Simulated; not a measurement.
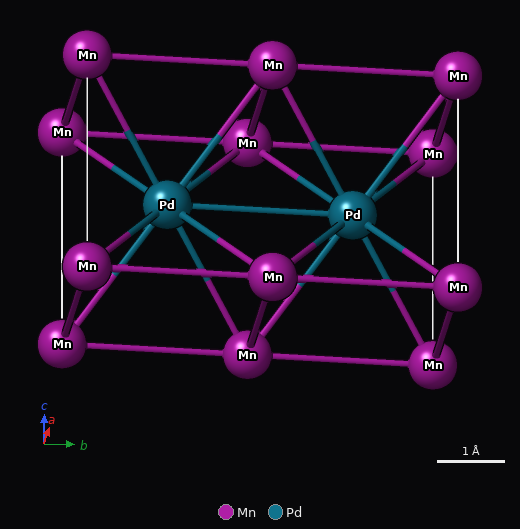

The structure (ball-and-stick view of the cell of the calculation, seen at an oblique angle).

**MnPd: single-point calculation**

The run: single-point calculation of MnPd (P4/mmm, 4 atoms in the cell). Method and program: DFT PBE, scalar-relativistic, plane waves, PAW, spin-polarised.

The structure derives from an entry of the Crystallography Open Database. It belongs to a series of runs on one base structure; here: volume dafm1: 0.92 V/V0. Figures and captions count atoms from 1; the log counts them from 0 in places.

The program's output
```
Engine: dft, aarch64-unknown-linux-gnu
Pseudopotentials: kind: paw
Pseudopotential: Mn, paw, valence charge 15, recommended cutoff 420 eV (normal), Mn.paw
Pseudopotential: Pd, paw, valence charge 18, recommended cutoff 420 eV (normal), Pd.paw
Functional definition: PBE
  parameter kappa = 0.804
  parameter beta = 0.06672455060314922
  exchange = pbe_x(kappa = kappa, mu = beta*pi^2/3)
  correlation = pbe_c(beta = beta)
Crystal: 4 atoms, lattice volume = 54.599 Å³
Basis set: ecut = 420 eV, 1061 PW (Γ), exchange–correlation on 40×80×48 points (8 copies of the dense FFT grid, shifted against one another)
Bands: 45, of which v1, the nominal top of the filled ones, is band 33 counted from 1 (32 counted from 0)
Symmetry: 8 space group operations
Space group: Pmmm (ITA 47), of the structure as read, at distance tolerance 3.8e-5 Å
Magnetic group: BNS 47.254 (UNI 352), of the structure as read, at distance tolerance 3.8e-5 Å
k-points: 224 of 1176
Non-local potential: Mn, projectors of the file, l = 0: 3, l = 1: 2, l = 2: 3, l = 3: 1
Non-local potential: Pd, projectors of the file, l = 0: 2, l = 1: 2, l = 2: 2, l = 3: 1
PAW form: soft (Blöchl's): semilocal exchange-correlation on the pseudo side does not see the compensation charge
PAW one-centre angular grid: Mn, 590 points (default); XC on 64 Gauss nodes
PAW one-centre angular grid: Pd, 590 points (default); XC on 64 Gauss nodes
Initial density: superposition of atomic densities (chi_scale 0.1, normalization cell)
Starting moments: Σ|m| = 8 μB on 2 of 4 sites
Starting magnetic order: antiferromagnet; a translation exchanges its spin sublattices: spin-degenerate at every k-point
Initial wavefunctions: pseudopotential atomic-orbital guess
Functional: x = pbe(κ = 0.804, μ = 0.2195149727645171), c = pbe(β = 0.06672455060314922)
SCF iter   1: F=—  HF=-21756.955423 eV  |F-HF|=—  |Δ(HF+E_count)|=         —  Δρ=2.73e-1 (↑2.73e-1 ↓2.73e-1)  dr2=1.96e2  dr2_m=7.23e0  M=0.000 μB ∫|m|=4.026 μB  β_m=0.30  ethr=3.10e-3  ⟨swp⟩=5.5  Hψ=33831  notcnv=0  defer=221
preconditioner: auto → Kerker (q_TF=auto, 2.816 Å⁻¹)  [metal: Δε(μ)=0.003 eV  Ē_g=8.422 eV  σ=0.100 eV  W_gap=0.02  n_scr=16 (ndim 8)  ℏωp=29.3 eV  f_vac=0.000  D(μ)=5.66/eV (n_scr^D=68)]
spin=Collinear: Kerker preconditioning applied to the charge; magnetization (m = ρ↑ − ρ↓) channel mixes plain (no charge-response kernel on spin).
SCF iter   2: F=—  HF=-21747.336944 eV  |F-HF|=—  |Δ(HF+E_count)|=    9.62e0  Δρ=1.23e-1 (↑1.23e-1 ↓1.23e-1)  dr2=2.24e1  dr2_m=1.05e0  M=0.000 μB ∫|m|=6.972 μB  β_m=0.30  ethr=3.10e-3  ⟨swp⟩=4.0  Hψ=23846  notcnv=0  defer=1021
SCF iter   3: F=—  HF=-21744.330369 eV  |F-HF|=—  |Δ(HF+E_count)|=    3.01e0  Δρ=3.80e-2 (↑3.80e-2 ↓3.80e-2)  dr2=1.91e0  dr2_m=2.22e-2  M=0.000 μB ∫|m|=7.587 μB  β_m=0.30  ethr=3.10e-3  ⟨swp⟩=3.1  Hψ=19943  notcnv=0  defer=1127
Mixer restart at iter 3: flushing history
spin-set hold released at iteration 3 (the charge has settled, or the pull on large starting moments outlasts its swing): the magnetisation degrees of freedom join the quasi-Newton model from the next iteration; the mixer history was flushed
SCF iter   4: F=—  HF=-21744.066904 eV  |F-HF|=—  |Δ(HF+E_count)|=   2.63e-1  Δρ=1.67e-2 (↑1.67e-2 ↓1.67e-2)  dr2=3.89e-1  dr2_m=1.80e-2  M=0.000 μB ∫|m|=7.656 μB  β_m=0.35  ethr=2.89e-3  ⟨swp⟩=2.1  Hψ=13959  notcnv=0  defer=1142
SCF iter   5: F=—  HF=-21744.036521 eV  |F-HF|=—  |Δ(HF+E_count)|=   3.04e-2  Δρ=1.16e-2 (↑1.16e-2 ↓1.16e-2)  dr2=1.26e-1  dr2_m=1.71e-2  M=0.000 μB ∫|m|=7.727 μB  β_m=0.64  ethr=5.89e-4  ⟨swp⟩=2.0  Hψ=10458  notcnv=0  defer=1142
SCF iter   6: F=—  HF=-21744.042179 eV  |F-HF|=—  |Δ(HF+E_count)|=   5.66e-3  Δρ=3.05e-3 (↑3.05e-3 ↓3.05e-3)  dr2=6.65e-3  dr2_m=3.05e-3  M=0.000 μB ∫|m|=7.822 μB  β_m=0.72  ethr=1.91e-4  ⟨swp⟩=2.0  Hψ=16744  notcnv=0  defer=1142
SCF iter   7: F=—  HF=-21744.043185 eV  |F-HF|=—  |Δ(HF+E_count)|=   1.01e-3  Δρ=1.29e-3 (↑1.29e-3 ↓1.29e-3)  dr2=1.03e-3  dr2_m=4.33e-4  M=0.000 μB ∫|m|=7.853 μB  β_m=0.86  ethr=1.01e-5  ⟨swp⟩=1.9  Hψ=13828  notcnv=0  defer=1141
SCF iter   8: F=—  HF=-21744.043323 eV  |F-HF|=—  |Δ(HF+E_count)|=   1.37e-4  Δρ=3.24e-4 (↑3.24e-4 ↓3.24e-4)  dr2=1.83e-4  dr2_m=1.31e-5  M=0.000 μB ∫|m|=7.860 μB  β_m=0.90  ethr=1.56e-6  ⟨swp⟩=2.4  Hψ=12560  notcnv=0  defer=1141
SCF iter   9: F=—  HF=-21744.043307 eV  |F-HF|=—  |Δ(HF+E_count)|=   1.55e-5  Δρ=9.04e-5 (↑9.04e-5 ↓9.04e-5)  dr2=1.81e-5  dr2_m=2.64e-7  M=0.000 μB ∫|m|=7.862 μB  β_m=0.95  ethr=2.77e-7  ⟨swp⟩=2.0  Hψ=10374  notcnv=0  defer=1141
SCF iter  10: F=—  HF=-21744.043278 eV  |F-HF|=—  |Δ(HF+E_count)|=   2.95e-5  Δρ=1.26e-5 (↑1.26e-5 ↓1.26e-5)  dr2=3.08e-7  dr2_m=1.16e-8  M=0.000 μB ∫|m|=7.863 μB  β_m=0.93  ethr=2.74e-8  ⟨swp⟩=1.3  Hψ=9702  notcnv=0  defer=1141
SCF iter  11: F=-21744.043278 eV  HF=-21744.043278 eV  |F-HF|=3.33e-9  |Δ(HF+E_count)|=   2.79e-8  Δρ=3.12e-6 (↑3.12e-6 ↓3.12e-6)  dr2=1.41e-8  dr2_m=1.55e-9  M=0.000 μB ∫|m|=7.863 μB  ethr=1.52e-10  ⟨swp⟩=10.0  Hψ=44988  notcnv=0
SCF 1 converged in 11 iterations: F = -21744.043278 eV  dr2 = 1.41e-8
  greatest PAW one-centre occupation: 1.002 electrons in one spin orbital (limit 2), on the Mn atom at site 2 (counted from 0), in its partial waves of l = 1
```

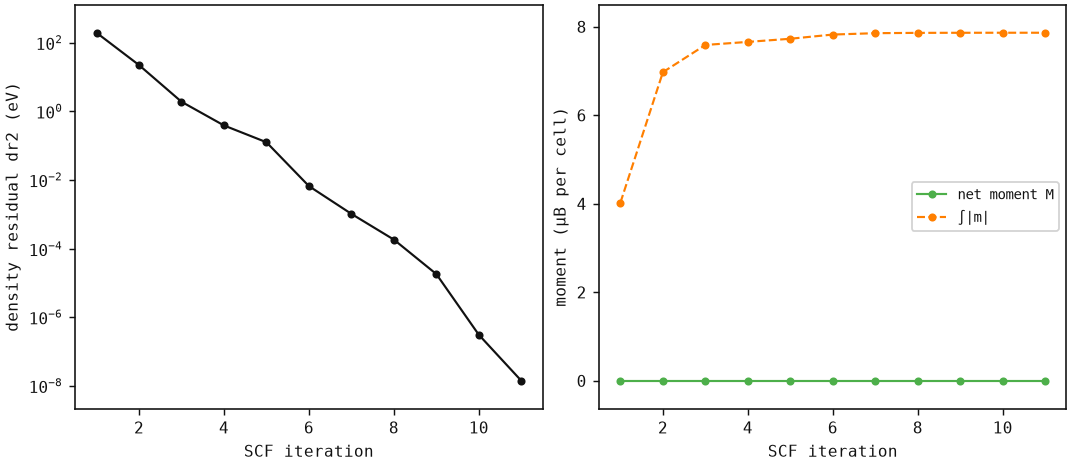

Convergence of the self-consistent field: density residual dr2 and magnetic moment against the SCF iteration. The residual falls at every step. The net moment stays at 0.0 μB per cell.

```
SCF converged after 11 iterations
Magnetization: 0.0000 μB (33.0000 up, 33.0000 down)
Absolute magnetization: 7.8840 μB (∫|ρ↑−ρ↓|, with the PAW one-centre terms)
Spin contamination: 4.0801 ħ² per cell (⟨S²⟩ above its minimum at these occupations)
Per-site moments (μB) at R_I (Å): [(3.655319406969688, 1.0877892838074228), (3.839114724170259e-17, 1.087789283807423), (-3.6553194069696877, 1.087789283807423), (-2.5742106027505458e-17, 1.0877892838074228)]
Free energy (F): -21744.043278 eV
Harris-Foulkes:  -21744.043278 eV  (|F-HF|=3.33e-9)
Internal energy: -21744.034680 eV  (E = F + TS)
E sigma→0 (E₀):  -21744.038979 eV
Entropy (-TS):   -0.008598 eV (-2.149 meV/atom)
Fermi energy:    19.281250 eV
--- Per-component energies (eV) ---
  E_band       = -671.448483
  E_kinetic    = 1636.042166
  E_local      = -6981.435482  (includes V_loc(G=0)·N_el)
  E_nonlocal   = 925.942049
  E_hartree    = 2864.139022
  E_xc         = -566.125106
  E_vxc        = -716.173832  (∫ρ·V_xc dr)
  E_paw        = -10105.958825  (= ΣΔE_a)
  E_vpaw       = -1264.101878  (= ΣTr[D̂ρ^β])
  E_aug_tail   = 0.000387  (compensation charges beyond the density's cutoff)
  E_ewald      = -9516.638891
  E_smearing   = -0.008598  (= −TS)
  E_closure    = -0.000000  (closes the sum)
  Σ components = -21744.043278   (vs F -21744.043278, Δ=0.00e0)
--- Forces (eV/Å), atoms counted from 1 ---
  atom   1  Mn     0.00000000     0.00000000     0.00000000
  atom   2  Pd     0.00000000     0.00000000     0.00000000
  atom   3  Mn     0.00000000     0.00000000     0.00000000
  atom   4  Pd     0.00000000    -0.00000000     0.00000000
  max |Σ_I F_I| component: 3.13e-28 eV/Å
--- Stress (GPa, compression-positive) ---
       16.735465       0.000000      -0.000000
        0.000000      10.943062       0.000000
       -0.000000       0.000000      15.060857
  P = ⅓ Tr σ = 14.2465 GPa (142.465 kbar)
--- Band table (eV; the first three rows and the last of 448) ---
  k-point 0 ↑: bands = ["-65.5829", "-65.5677", "-61.7374", "-57.7406", "-31.3829", "-31.3662", "-31.3235", "-31.2090", "-31.2076", "-31.1851", "-30.5389", "-30.4230", "-30.3963", "-26.6371", "-26.5128", "-26.4708", "11.0932", "13.6315", "13.8384", "14.2429", "15.1063", "15.2346", "15.4825", "15.9822", "16.1484", "16.4805", "16.7702", "17.0303", "17.1427", "17.4449", "17.9880", "18.0157", "18.3758", "20.0343", "20.4845", "20.8837", "21.2099", "21.4501", "21.9759", "23.6040", "30.4643", "30.4672", "31.2519", "31.9726", "32.5715"]
  k-point 1 ↑: bands = ["-65.5829", "-65.5677", "-61.7374", "-57.7406", "-31.3854", "-31.3645", "-31.3265", "-31.2084", "-31.2068", "-31.1850", "-30.5376", "-30.4236", "-30.3968", "-26.6368", "-26.5135", "-26.4709", "11.1948", "13.6746", "13.8665", "14.2396", "14.8249", "15.1557", "15.9260", "16.0274", "16.1381", "16.4595", "16.7835", "16.8277", "17.2647", "17.4589", "18.0134", "18.0632", "18.3923", "20.0149", "20.4624", "20.8088", "21.2263", "21.4158", "21.9392", "23.1592", "30.6470", "30.6762", "30.8581", "30.8772", "32.1778"]
  k-point 2 ↑: bands = ["-65.5827", "-65.5676", "-61.7374", "-57.7405", "-31.3908", "-31.3614", "-31.3348", "-31.2067", "-31.2047", "-31.1848", "-30.5341", "-30.4253", "-30.3982", "-26.6359", "-26.5155", "-26.4711", "11.4928", "13.7910", "13.9341", "14.2048", "14.3996", "15.3401", "16.0823", "16.1483", "16.4209", "16.4439", "16.5429", "16.8352", "17.3767", "17.4940", "18.0388", "18.2172", "18.4117", "19.9432", "20.3861", "20.6101", "21.2754", "21.3424", "21.6966", "22.2678", "29.3102", "29.5289", "31.2735", "31.2828", "33.3633"]
  k-point 223 ↓: bands = ["-65.5615", "-65.5582", "-61.7265", "-57.7281", "-31.3976", "-31.3784", "-31.3535", "-31.3315", "-31.2926", "-31.2522", "-30.5360", "-30.4934", "-30.4209", "-26.6264", "-26.5970", "-26.5102", "13.8664", "14.2447", "14.6910", "14.8310", "15.0495", "15.1405", "15.4494", "15.8848", "16.3851", "16.7098", "16.9216", "17.1991", "17.2928", "18.2521", "18.2578", "18.3885", "18.9027", "19.4964", "20.7975", "21.9751", "22.7910", "22.9600", "24.1147", "24.4188", "25.6730", "25.8663", "26.7780", "26.9663", "32.2572"]
--- Löwdin populations: 4 sites ---
  site symbol       q [e]    m [muB]
     0     Mn     14.9934     3.9049
     1     Pd     17.3664     0.0000
     2     Mn     14.9934    -3.9049
     3     Pd     17.3664     0.0000
  spilling = 0.019399 (of n_electrons = 66.000000)
```

File populations.tsv
```
# site	symbol	l	j	q_up	q_dn
# orbitals = lowdin
# n_electrons = 66.000000
# spilling = 0.019399
0	Mn	0_3S	-	0.999681	0.999726
0	Mn	0_4S	-	0.671273	0.610551
0	Mn	1_3P	-	2.999289	2.999270
0	Mn	2_3D	-	4.778924	0.934682
1	Pd	0_4S	-	0.998255	0.998255
1	Pd	1_4P	-	2.997906	2.997906
1	Pd	2_4D	-	4.687062	4.687062
2	Mn	0_3S	-	0.999726	0.999681
2	Mn	0_4S	-	0.610551	0.671273
2	Mn	1_3P	-	2.999270	2.999289
2	Mn	2_3D	-	0.934682	4.778924
3	Pd	0_4S	-	0.998255	0.998255
3	Pd	1_4P	-	2.997906	2.997906
3	Pd	2_4D	-	4.687062	4.687062
```

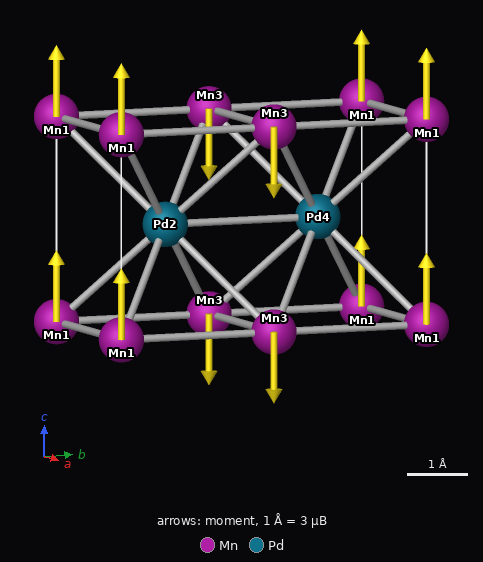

Magnetic moments of the sites as yellow arrows (ball-and-stick view of the cell of the calculation, seen slightly off an axis; atoms are numbered from 1 in the order of the input); small moments hardly show. The run is collinear, so the axis drawn is arbitrary. Site moments: Mn1 (3.66 μB); Mn3 (−3.66 μB). They are counted near the atoms and needn't add up to the moment of the cell.

This output came from the following input.

The input
```yaml
crystal:
  lattice:
    - [2.798138053, 0.0, 0.0]
    - [0.0, 5.5962761061, 0.0]
    - [0.0, 0.0, 3.486730942]
  atoms:
    - { symbol: Mn, position: [0.0, 0.0, 0.0], spin: 4.0 }
    - { symbol: Pd, position: [0.5, 0.25, 0.5] }
    - { symbol: Mn, position: [0.0, 0.5, 0.0], spin: -4.0 }
    - { symbol: Pd, position: [0.5, 0.75, 0.5] }
basis:
  ecutwfc: 420
kpoints:
  mp_grid: { grid: [14, 7, 12] }
hamiltonian:
  xc: pbe
scf:
  occupations: { method: gaussian, width: 0.1 }
  lower_state_search: "off"
output:
  forces: true
  stress: true
  eigenvalues: true
  populations: true
magnetization:
  spin_polarized: true
```

Launched with:
```bash
dft run input.yaml --threads 1 --pin off --max-ram 2560MiB --backend cpu --events-out ev --progress --plain --runs-dir out
```

Summary

| quantity | value |
| --- | --- |
| outcome | converged |
| space group (tolerance 0.01 Å) | P4/mmm (123) |
| electrons treated | 66 |
| free energy | −21744.0433 eV |
| Fermi energy | 19.281 eV |
| gap on the k-point mesh | none (metallic) |
| net moment of the cell | 0.00 μB |
| integrated absolute moment | 7.88 μB |
| pressure | 14.25 GPa |
| largest force (length of the vector) | under 0.001 eV/Å |
| hardware | 1 thread of Arm Neoverse V1, 24 GiB of memory available, shared host |
| wall time | 46 s |
| peak memory | 0.8 GiB |

The cell is under a pressure of 14.2 GPa at this level, so it is not at its equilibrium volume.
